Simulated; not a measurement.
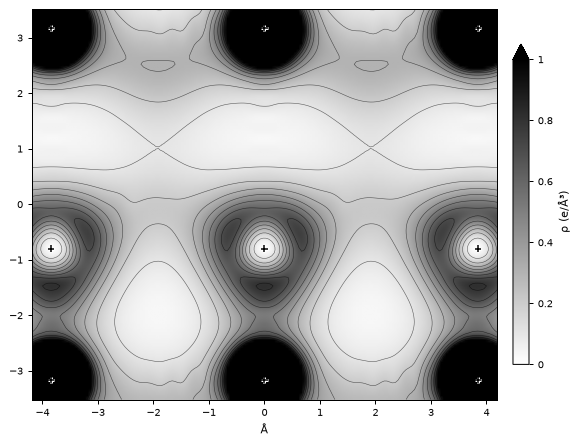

The valence pseudo-density on a plane through atoms (crosses mark nuclei in the plane).

Theory: DFT, PBE, plane waves, PAW.

Candidates:
A. GaP, a = 3.84 Å, b = 3.84 Å, c = 6.34 Å, α = 90.00°, β = 90.00°, γ = 120.00°. Space group P6₃mc; a cell that goes back to a database of computed crystals (as listed there, or changed since), not necessarily the ambient phase; started from the database structure prototype, which need not be the ambient phase; computed pressure about 2 GPa in this cell.
B. Ge, a = 4.00 Å, b = 4.00 Å, c = 13.13 Å, α = 90.00°, β = 90.00°, γ = 120.00°. Space group P6₃/mmc; started from the 4H polytype prototype, which need not be the ambient phase; computed pressure about 3 GPa in this cell.

Question: Which system is this?

Answer: Candidate A: GaP on the (010) plane of the conventional cell, which holds Ga and P. Ga–P (2.37 Å): the density is about 0.52 e/Å³ at the midpoint.

Wall times: PBE single point (4 atoms), 3 s on 4 threads of Arm Neoverse V2; PBE band structure (8 atoms), 14 s on 4 threads of Arm Neoverse V1. Each time covers all that its run computed. The hosts were shared, and the program was a development build.
